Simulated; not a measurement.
**TiSi2: 5 runs along one coordinate**

System: TiSi2 (Cmcm, 6 atoms in the cell).
Method: Kohn-Sham DFT of a periodic cell, PBE, built-in PAW, no spin polarisation.

The 5 runs differ only in the geometry, by an even scaling of the cell at fixed fractional positions. The structure derives from a Materials Project entry.

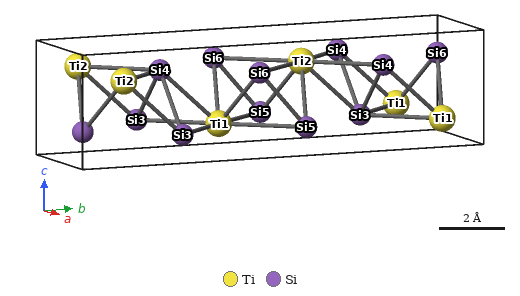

Figure 1. The structure of run 3 (ball-and-stick view of the cell 2 times as large as that of the calculation, set on its symmetry axes, seen slightly off an axis; atoms are numbered from 1 in the order of the input).

**Input of run 3**
```yaml
crystal:
  lattice:
    - [1.7767948029, -6.8040462934, 0.0]
    - [1.7767948029, 6.8040462934, 0.0]
    - [0.0, 0.0, 3.5887850817]
  atoms:
    - { symbol: Ti, position: [0.10311808, 0.89688192, 0.25] }
    - { symbol: Ti, position: [0.89688192, 0.10311808, 0.75] }
    - { symbol: Si, position: [0.75031482, 0.24968518, 0.25] }
    - { symbol: Si, position: [0.24968518, 0.75031482, 0.75] }
    - { symbol: Si, position: [0.44174855, 0.55825145, 0.25] }
    - { symbol: Si, position: [0.55825145, 0.44174855, 0.75] }
hamiltonian:
  xc: pbe
  pseudopotentials: { kind: paw }
kpoints:
  mp_grid: { grid: [8, 8, 8] }
scf:
  occupations: { method: fermi_dirac, width: 0.05 }
output:
  forces: true
  stress: true
  eigenvalues: true
```

Command:
```bash
dft run input.yaml --threads 2 --pin off --max-ram 5120MiB --backend cpu --events-out ev --progress --plain --runs-dir out
```

Run 2 differs from it as follows:
```diff
-    - [1.7767948029, -6.8040462934, 0.0]
-    - [1.7767948029, 6.8040462934, 0.0]
-    - [0.0, 0.0, 3.5887850817]
+    - [1.765105025, -6.759281535, 0.0]
+    - [1.765105025, 6.759281535, 0.0]
+    - [0.0, 0.0, 3.56517397]
```

**Results, with one run withheld**

```tsv
run	volume per atom (Å³)	free energy per atom, from the lowest run given (meV)	pressure (GPa)
1	13.611	18.44	8.34
2	14.179	?	?
3	14.462	0.00	−0.92
4	14.746	3.87	−3.41
5	15.029	11.94	−5.66
```

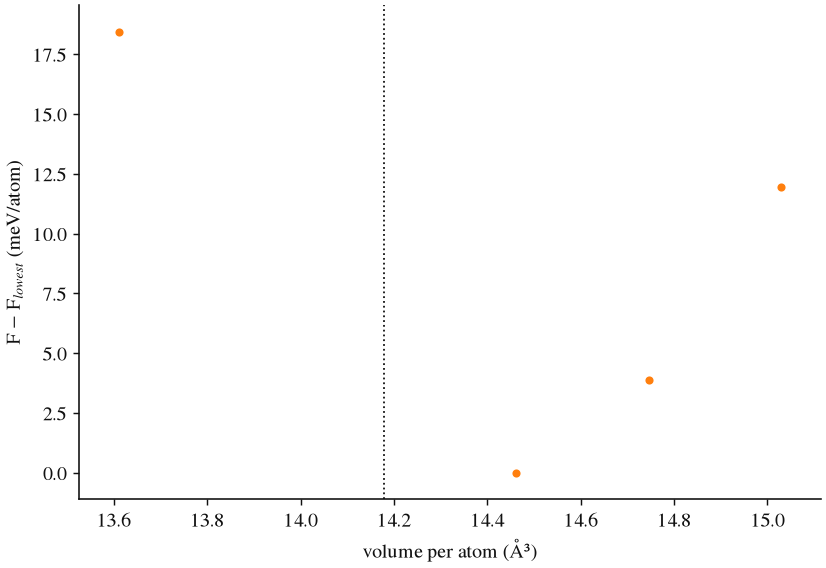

Figure 2. Free energy per atom of the runs given; the dotted line marks run 2.

Fit the runs given and predict run 2.

A quadratic polynomial in V^(−2/3) (the Birch–Murnaghan form), fitted to the 4 runs given, misses them by under 0.01 meV per atom. With x = V^(−2/3) − 0.16860 Å⁻², it reads F = −0.086744 − 597.19 x + 4.8618e+05 x² (meV per atom). At run 2 it gives 0.80 meV per atom, and the run itself gives 0.79. The slope of the fit gives a pressure −dF/dV of 1.86 GPa there, and the run prints 1.85 GPa. The fit has its minimum at 14.366 Å³ per atom, where V d²F/dV² gives 138 GPa. Cell shape and fractional positions are held, so this is the stiffness under even scaling; the relaxed bulk modulus wasn't computed.

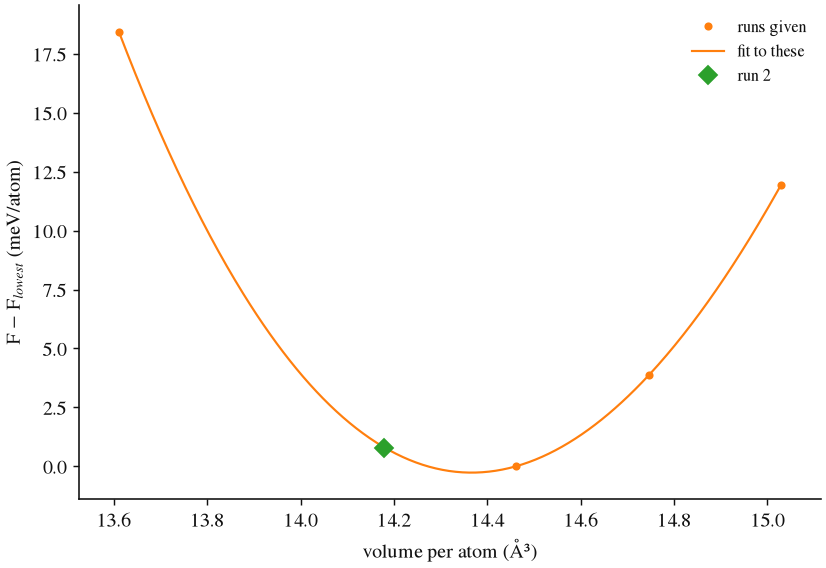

Figure 3. The fit and the withheld run.

**Output, shortened to warnings, some set-up lines, iterations and results (run 2)**
```
Basis set: ecut = 420 eV, 1669 PW (Γ), exchange–correlation on 96×96×48 points (8 copies of the dense FFT grid, shifted against one another)
Symmetry: 8 space group operations
k-points: 105 of 512
Initial density: superposition of atomic densities (neutral atoms: chi_scale 0, normalization atom), corrected by the library's trained network
[...]
SCF iter   1: F=—  HF=-7545.972220 eV  |F-HF|=—  |Δ(HF+E_count)|=         —  Δρ=5.83e-3  dr2=4.41e-2  ethr=1.77e-3  ⟨swp⟩=6.2  Hψ=13761  notcnv=0
SCF iter   2: F=—  HF=-7545.967313 eV  |F-HF|=—  |Δ(HF+E_count)|=   4.91e-3  Δρ=2.36e-3  dr2=7.57e-3  ethr=1.10e-4  ⟨swp⟩=2.0  Hψ=4173  notcnv=0  defer=14
SCF iter   3: F=—  HF=-7545.966731 eV  |F-HF|=—  |Δ(HF+E_count)|=   5.82e-4  Δρ=6.01e-4  dr2=6.24e-4  ethr=1.89e-5  ⟨swp⟩=2.0  Hψ=3066  notcnv=0  defer=14
SCF iter   4: F=—  HF=-7545.966680 eV  |F-HF|=—  |Δ(HF+E_count)|=   5.18e-5  Δρ=1.21e-4  dr2=2.59e-5  ethr=1.56e-6  ⟨swp⟩=2.1  Hψ=3244  notcnv=0  defer=14
SCF iter   5: F=—  HF=-7545.966766 eV  |F-HF|=—  |Δ(HF+E_count)|=   8.63e-5  Δρ=2.59e-5  dr2=8.72e-7  ethr=6.47e-8  ⟨swp⟩=2.0  Hψ=3576  notcnv=0  defer=14
SCF iter   6: F=-7545.966766 eV  HF=-7545.966766 eV  |F-HF|=1.56e-8  |Δ(HF+E_count)|=   8.18e-9  Δρ=5.35e-6  dr2=3.19e-8  ethr=2.50e-10  ⟨swp⟩=6.4  Hψ=11602  notcnv=0
SCF 1 converged in 6 iterations: F = -7545.966766 eV  dr2 = 3.19e-8
SCF converged after 6 iterations
Free energy (F): -7545.966766 eV
Harris-Foulkes:  -7545.966766 eV  (|F-HF|=1.56e-8)
Internal energy: -7545.954793 eV  (E = F + TS)
E sigma→0 (E₀):  -7545.960780 eV
Entropy (-TS):   -0.011973 eV (-1.995 meV/atom)
Fermi energy:    12.973809 eV
--- Per-component energies (eV) ---
  E_band       = -223.607943
  E_kinetic    = 720.750739
  E_local      = -2069.718245  (includes V_loc(G=0)·N_el)
  E_nonlocal   = 118.715961
  E_hartree    = 900.640030
  E_xc         = -423.446673
  E_vxc        = -441.478300  (∫ρ·V_xc dr)
  E_paw        = -4147.078944  (= ΣΔE_a)
  E_vpaw       = -353.154536  (= ΣTr[D̂ρ^β])
  E_aug_tail   = 0.000284  (compensation charges beyond the density's cutoff)
  E_ewald      = -2645.817945
  E_smearing   = -0.011973  (= −TS)
  E_closure    = -0.000000  (closes the sum)
  Σ components = -7545.966766   (vs F -7545.966766, Δ=0.00e0)
--- Forces (eV/Å), atoms counted from 1 ---
  atom   1  Ti     0.00000000     0.00418851     0.00000000
  atom   2  Ti     0.00000000    -0.00418851     0.00000000
  atom   3  Si     0.00000000    -0.01111403     0.00000000
  atom   4  Si     0.00000000     0.01111403     0.00000000
  atom   5  Si     0.00000000     0.19233763     0.00000000
  atom   6  Si     0.00000000    -0.19233763     0.00000000
  max |Σ_I F_I| component: 2.78e-17 eV/Å
--- Stress (GPa, compression-positive) ---
        1.825607       0.000000       0.000000
        0.000000       1.566442       0.000000
        0.000000       0.000000       2.170798
  P = ⅓ Tr σ = 1.8543 GPa (18.543 kbar)
```

Cost: 5 timed runs behind this (PBE single point; inputs of 6 atoms) took 5.3 to 6 s of wall time each (median 5.5 s), on 2 threads of Arm Neoverse V2. The hosts were shared, and the program was a development build.
